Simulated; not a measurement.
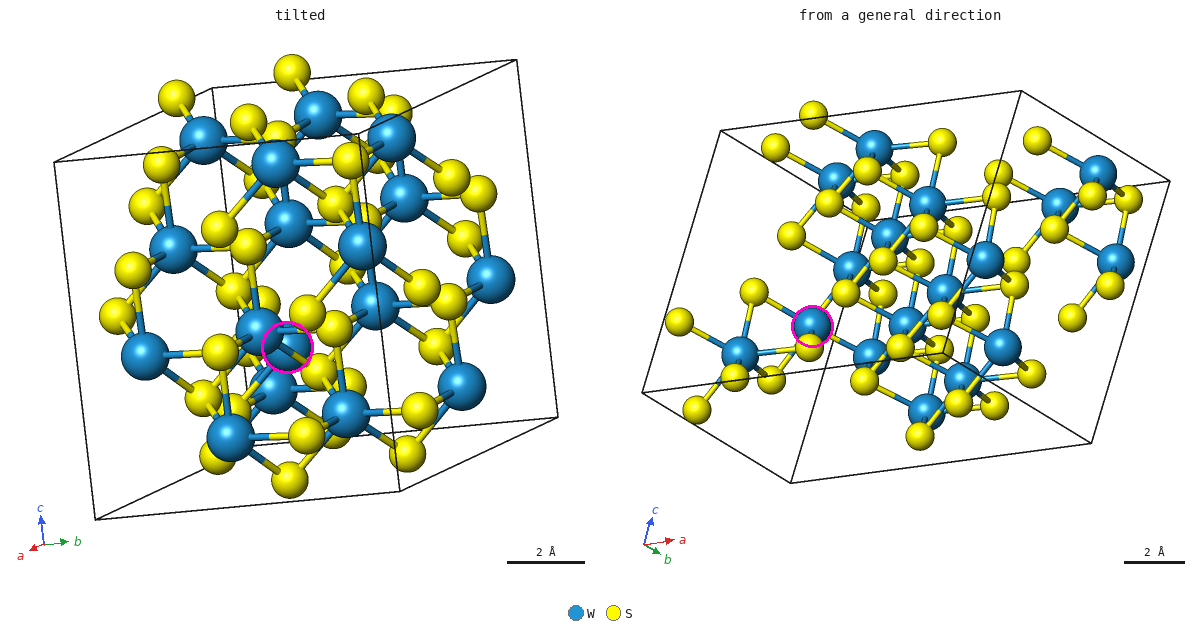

The structure above is drawn in ball-and-stick style and viewed slightly off an axis and from a general direction. Thin lines show the supercell, with boundary atoms drawn in all their periodic places. The host is WS$_{2}$, in a cell of 48 sites, and the cell carries a charge of +2. A ring marks the defect's site.

Describe the defect.

An interstitial tungsten atom. It is bonded to three S in a trigonal pyramidal arrangement at about 2.3 Å. Some metal-metal contacts may not be counted.

The atoms were relaxed in the host's cell with the program, DFT PBE, scalar-relativistic, plane waves, PAW.

Run time: the PBE relaxation behind this (49 atoms in its input) needed 51 s on 4 threads of AMD EPYC 9R45 (Zen 5), with a peak memory of 2.8 GiB. The machine was shared, so the time is rough. The program was a development build.
